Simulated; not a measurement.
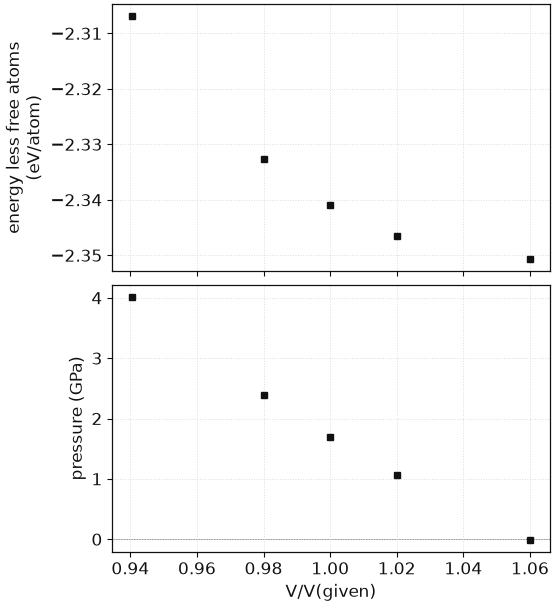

Energy less free atoms and pressure against V/V(given) for SrTl, space group Pm-3m (No. 221).

V(given) is 32.77 Å³/atom.

The energy less free atoms falls from −2.3069 eV/atom at V/V(given) 0.941 to −2.3507 eV/atom at 1.060. The pressure falls from 4.019 GPa at V/V(given) 0.941 to −0.008 GPa at 1.060. The volume at zero pressure from a fit of the pressures is 34.7 Å³/atom. The bulk modulus from that fit is 25 GPa.

How it was computed, with an electronic-structure code: periodic Kohn-Sham DFT of a crystal at fixed atoms, scaled to the stated factor times the given cell; pressure positive in compression, energy less spherical unpolarised free atoms. Level: PBE, no spin-orbit coupling.

method all-electron LAPW; relativity scalar; k mesh 8×8×8; occupations Fermi–Dirac; smearing width 0.05 eV; basis error target 0.5 (meV/atom); nucleus Gaussian.

The given structure:
```xyz
2
Lattice="4.0320 0.0000 0.0000 0.0000 4.0320 0.0000 0.0000 0.0000 4.0320" Properties=species:S:1:pos:R:3 pbc="T T T"
Sr    0.0000    0.0000    0.0000
Tl    2.0160    2.0160    2.0160
```

Keep in mind: no spin-orbit coupling on heavy atoms.

Cost: 5 timed runs behind this (inputs of 2 atoms) took 15 to 41 s of wall time each (median 18 s), on one thread of Intel Xeon Platinum 8175M (Skylake/Cascade Lake). Launch command: `dft run input.yaml --threads 1 --pin off --max-ram 2048MiB --backend cpu --events-out ev --progress --plain --runs-dir out`. The hosts were shared, and the program was a development build.
